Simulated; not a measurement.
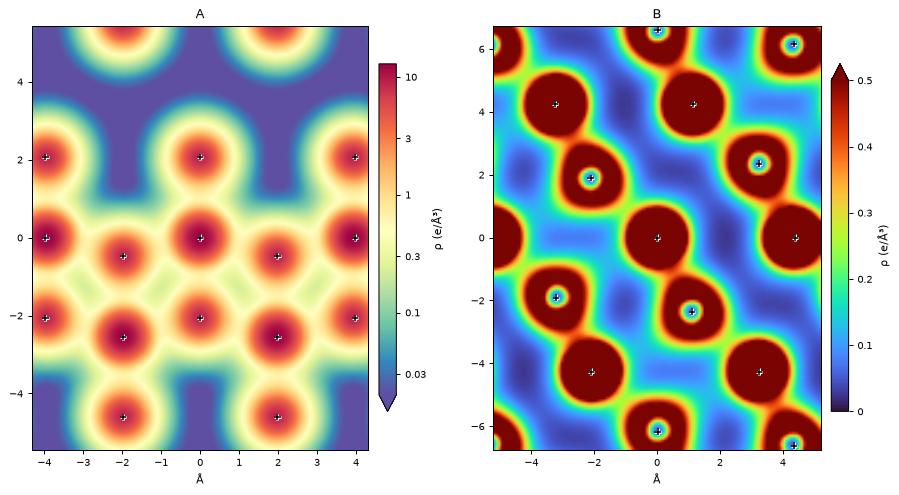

The valence charge density (pseudo) of 2 systems, each on a plane through atoms (crosses mark nuclei in the plane).

These are results of an electronic-structure code, DFT LDA, scalar-relativistic, plane waves, PAW, not measurements.

System 1: InP3, the (110) plane of the conventional cell. Space group R32; a point of a scan over the structure, not its minimum; not relaxed (largest force 0.9 eV/Å); PAW files of the earlier set (soft_1).

System 2: SnO2, the (100) plane of the conventional cell. Space group I4₁/amd; a structure from a database of computed crystals, not necessarily the ambient phase; PAW files of the earlier set (soft_1).

```yaml
crystal:
  lattice:
    - [3.96977, 0.00000, 0.00000]
    - [0.00000, 3.96977, 0.00000]
    - [0.00000, 0.00000, 10.17653]
  atoms:
    - { symbol: Sn, position: [0.00000, 0.50000, 0.25000] }
    - { symbol: Sn, position: [0.50000, 0.00000, 0.75000] }
    - { symbol: Sn, position: [0.00000, 0.00000, 0.00000] }
    - { symbol: Sn, position: [0.50000, 0.50000, 0.50000] }
    - { symbol: O, position: [0.00000, 0.00000, 0.79701] }
    - { symbol: O, position: [0.50000, 0.50000, 0.29701] }
    - { symbol: O, position: [0.00000, 0.50000, 0.45299] }
    - { symbol: O, position: [0.50000, 0.00000, 0.95299] }
    - { symbol: O, position: [0.00000, 0.00000, 0.20299] }
    - { symbol: O, position: [0.50000, 0.50000, 0.70299] }
    - { symbol: O, position: [0.00000, 0.50000, 0.04701] }
    - { symbol: O, position: [0.50000, 0.00000, 0.54701] }
```

Question: Match each panel to its system.

Answer: Panel A is system 2, SnO2: the plane holds Sn and O. Sn–O (2.07 Å): the density is about 0.64 e/Å³ at the midpoint. Panel B is system 1, InP3: the plane holds In and P. In–P (2.61 Å): ρ is about 0.4 e/Å³ halfway.

Wall times: LDA single point (8 atoms), 19 s; LDA cell relaxation (6 atoms), 34 s. They ran on 4 threads of Arm Neoverse V1. Launch command: `dft run input.yaml --threads 4 --pin off --max-ram 8192MiB --backend cpu --events-out ev --progress --plain --runs-dir out`. The times give a sense of scale, and aren't a controlled comparison. The hosts were shared, and the program was a development build.
